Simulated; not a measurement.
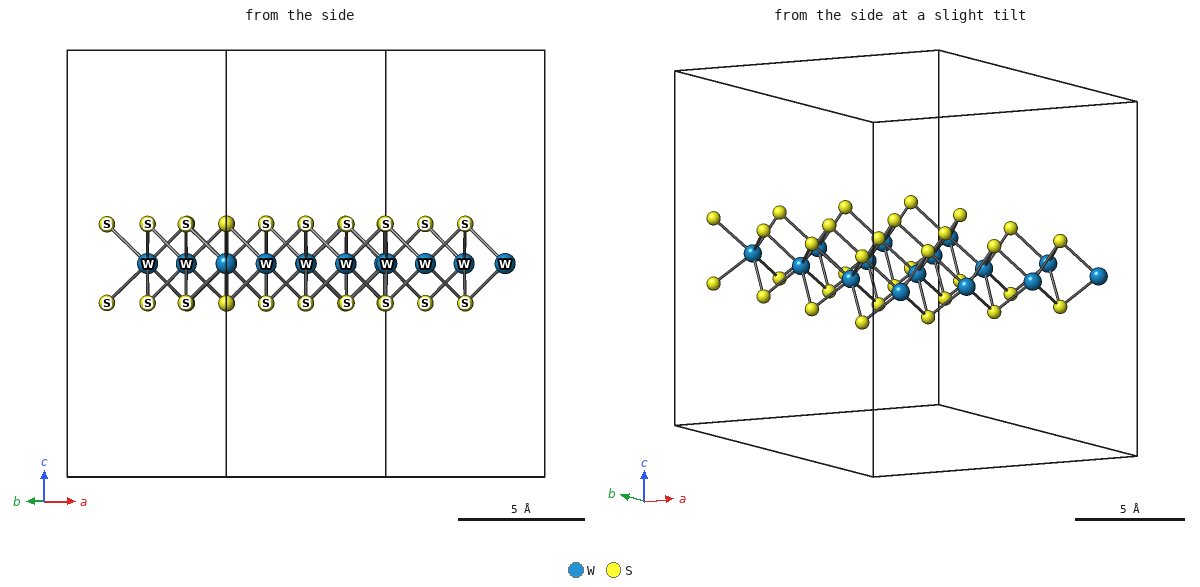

A ball-and-stick picture of a periodic sheet, seen from the side and from the side at a slight tilt. The surface normal points up in side views; the box is the simulation cell.

The cell holds 15 W, 32 S.

**Which atoms form the outer planes?**

The top face ends in S, the bottom face in S. The two faces are alike.

**Read the thickness off the scale bar.**

About 3.2 Å from the lowest to the highest atom, with about 14 Å of vacuum to the next image.

**What layers make up the slab, from top to bottom?**

Three planes: S / W / S.

**How are the atoms coordinated and connected?**

Each W atom is coordinated by six S in a trigonal prismatic arrangement at about 2.4 Å. Some metal-metal contacts may not be counted. The contacts within bonding distance build W15S32 layers parallel to the surface.

It goes back to a structure listed in the Materials Project, repeated into a supercell with a point defect put in. The atoms were relaxed in a fixed cell with DFT PBE+D3(BJ), scalar-relativistic, plane waves, PAW.
